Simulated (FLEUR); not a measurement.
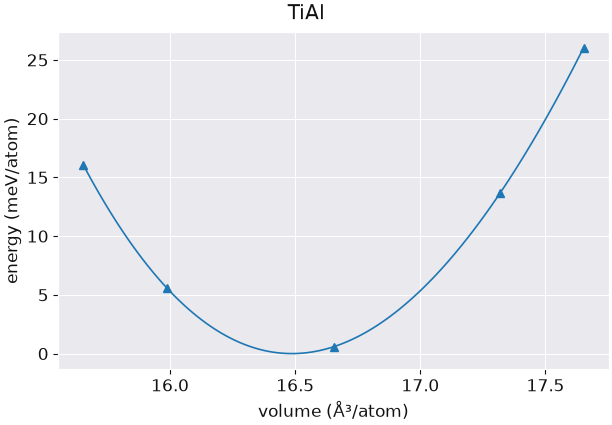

The picture above shows the energy against volume for TiAl, space group P-6m2 (No. 187).

Starting cell:
```cif
data_structure
_symmetry_space_group_name_H-M 'P 1'
_symmetry_Int_Tables_number 1
_cell_length_a 2.8673
_cell_length_b 2.8673
_cell_length_c 4.6781
_cell_angle_alpha 90.000
_cell_angle_beta 90.000
_cell_angle_gamma 120.000
_cell_volume 33.31
loop_
_atom_site_label
_atom_site_type_symbol
_atom_site_fract_x
_atom_site_fract_y
_atom_site_fract_z
_atom_site_occupancy
Ti1 Ti 0.00000 0.00000 0.00000 1
Al1 Al 0.33333 0.66667 0.50000 1
```

How it was computed, with FLEUR MaX-R8.1 (later development tree): all-electron LAPW DFT, no spin polarisation; energies at scaled volumes of the given cell, shape and fractions fixed, counted from the fit's minimum, third-order Birch-Murnaghan fit. Level: SCAN.

- k mesh: 11×11×6
- occupations: Fermi–Dirac
- smearing width: 0.05 eV
- potentials: all electron
- program settings: basis FLAPW, kmax 4.3 1/bohr

This calculation gives: equilibrium volume 16.49 Å³/atom and bulk modulus 113 GPa.

Now the level changes from SCAN to PBEsol. What happens?

The equilibrium volume falls from 16.49 to 16.21 Å³/atom (−1.7 %) and the bulk modulus hardly changes (113 and 112 GPa).

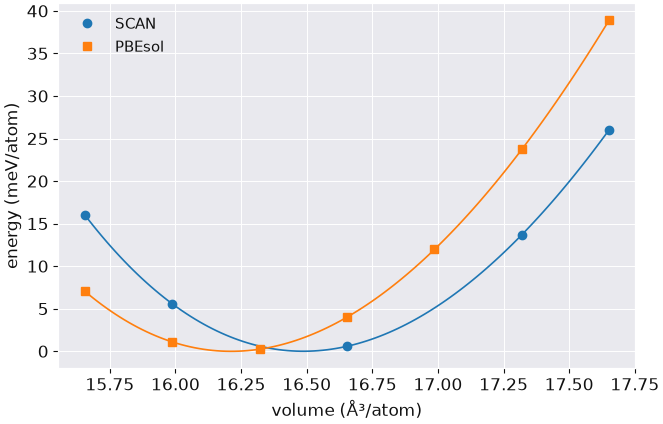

The two results together.

For both, limits of the calculation: the atomic fractions, and in a volume scan the shape, are frozen while scaling, which makes layered, chain and framework solids too stiff.

V0 and the bulk modulus come from third-order Birch–Murnaghan fits.
